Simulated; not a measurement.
System: BaF₂.

```xyz
6
Lattice="4.4150 0.0000 0.0000 -2.2075 3.8235 0.0000 0.0000 0.0000 6.2792" Properties=species:S:1:pos:R:3 pbc="T T T"
Ba    0.0000    2.5490    1.5698
Ba    2.2075    1.2745    4.7094
F     0.0000    0.0000    3.1396
F     0.0000    0.0000    0.0000
F     2.2075    1.2745    1.5698
F     0.0000    2.5490    4.7094
```

Space group P6₃/mmc; a cell that goes back to a database of computed crystals (as listed there, or changed since), not necessarily the ambient phase; started from the database_194 prototype, which need not be the ambient phase.

Computed with DFT PBE, scalar-relativistic, plane waves, PAW.

What can the converged valence pseudo-density and electron localisation function tell about the bonding?

Ba–F (2.55 Å): ρ is about 0.31 e/Å³ halfway, with its minimum of 0.26 e/Å³ about 1.4 Å from Ba; the ELF is about 0.20 at the midpoint and 0.10 at its lowest between the atoms; a largely ionic contact.

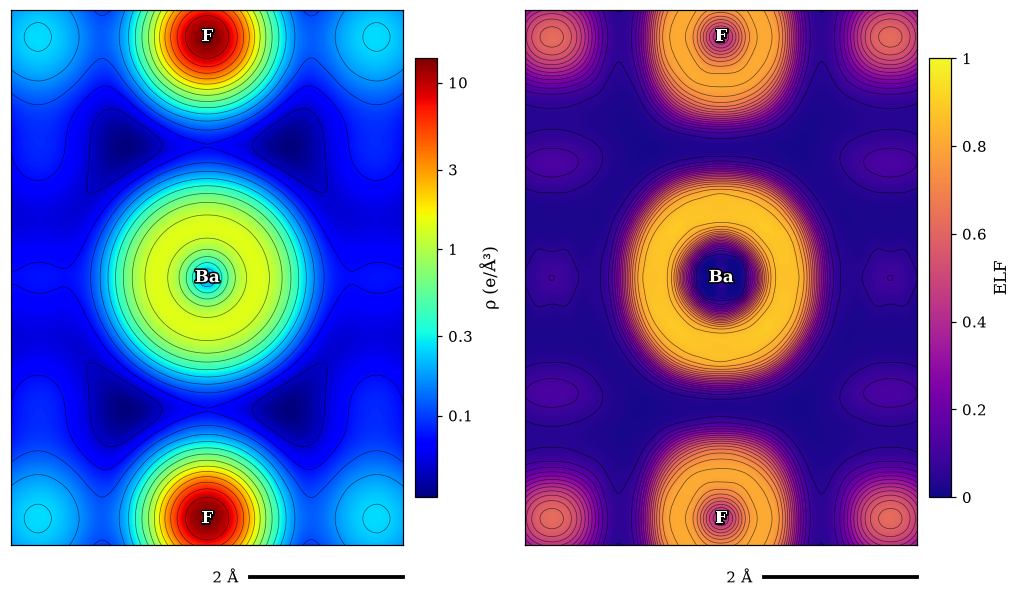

Computed valence pseudo-density and electron localisation function on the (100) plane of the conventional cell, in this order. 

In a PAW calculation such maps are meaningful between the atoms, not at the nuclei.

Timing: the PBE cell relaxation behind this (6 atoms in its input) took 30 s (wall time) on one thread of Intel Xeon Platinum 8488C (Sapphire Rapids), with a peak memory of 0.43 GiB. The command was `dft run input.yaml --threads 1 --pin off --max-ram 2560MiB --backend cpu --events-out ev --progress --plain --runs-dir out`. The host was shared, so the time is rough. The program was a development build.
